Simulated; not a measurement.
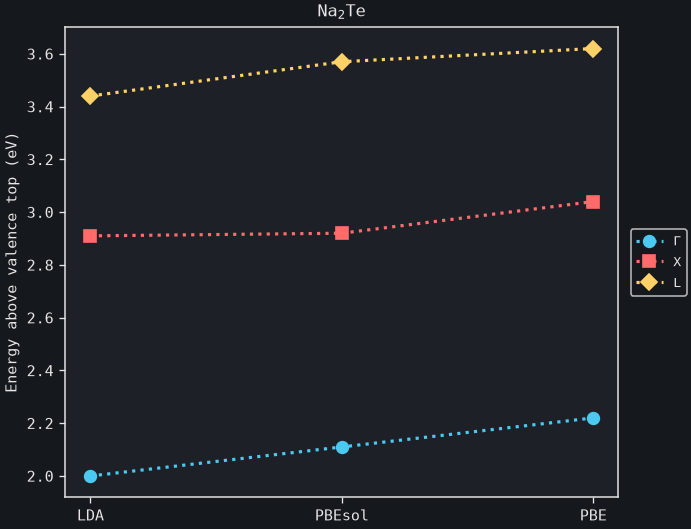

Lowest conduction level at each named k point, counted from the valence-band top at Γ, by several methods on one cell of antifluorite-type Na2Te, space group Fm-3m (No. 225), 3 atoms in the primitive cell, volume scaled by a factor 0.94; cubic a = 7.165 Å. All runs are without spin-orbit coupling and carry no moments.

```
method  program  Γ (eV)  X (eV)  L (eV)
   LDA  unnamed    2.00    2.91    3.44
PBEsol  unnamed    2.11    2.92    3.57
   PBE  unnamed    2.22    3.04    3.62
```

Question: Estimate the r2SCAN values. It was run as: r2SCAN, built-in PAW, 6×6×6 k mesh, 500 eV cutoff, Fermi-Dirac smearing of 0.05 eV.

Answer: A meta-GGA of this kind opens the gap over the LDA and GGA values shown, the highest of which is 2.22 eV (PBE) at Γ. r2SCAN gives 2.81 eV at Γ, 3.38 eV at X and 4.29 eV at L, which is +0.59 eV from PBE at Γ.

Question: Does r2SCAN shift these levels rigidly from PBE?

Answer: The shifts are +0.59 eV at Γ, +0.34 eV at X and +0.67 eV at L: a spread of 0.33 eV on a mean of 0.53 eV, so one shift doesn't describe them.

Question: How do the methods rank at Γ?

Answer: From low to high: LDA 2.00, PBEsol 2.11, PBE 2.22, r2SCAN 2.81 eV.

Settings. LDA: built-in PAW, 6×6×6 k mesh, 420 eV cutoff, Fermi-Dirac smearing of 0.05 eV. PBEsol: built-in PAW, 6×6×6 k mesh, 420 eV cutoff, Fermi-Dirac smearing of 0.05 eV. PBE: built-in PAW, 6×6×6 k mesh, 420 eV cutoff, Fermi-Dirac smearing of 0.05 eV.

Spin-orbit coupling is left out, which matters for Te. LDA, GGA and most meta-GGA functionals understate gaps. LDA, PBEsol and r2SCAN: the PAW data sets were made with another functional.

Wall times with 3 atoms in the input: LDA single point, 1 s; PBEsol single point, 1.1 s; PBE single point, 2 s; r2SCAN single point, 3.6 s. They ran on 2 threads of Arm Neoverse V1. Launch command of the longest: `dft run input.yaml --threads 2 --pin off --max-ram 5632MiB --backend cpu --events-out ev --progress --plain --runs-dir out`. The times give a sense of scale, and aren't a controlled comparison. The hosts were shared, so the times are rough. The program was a development build.
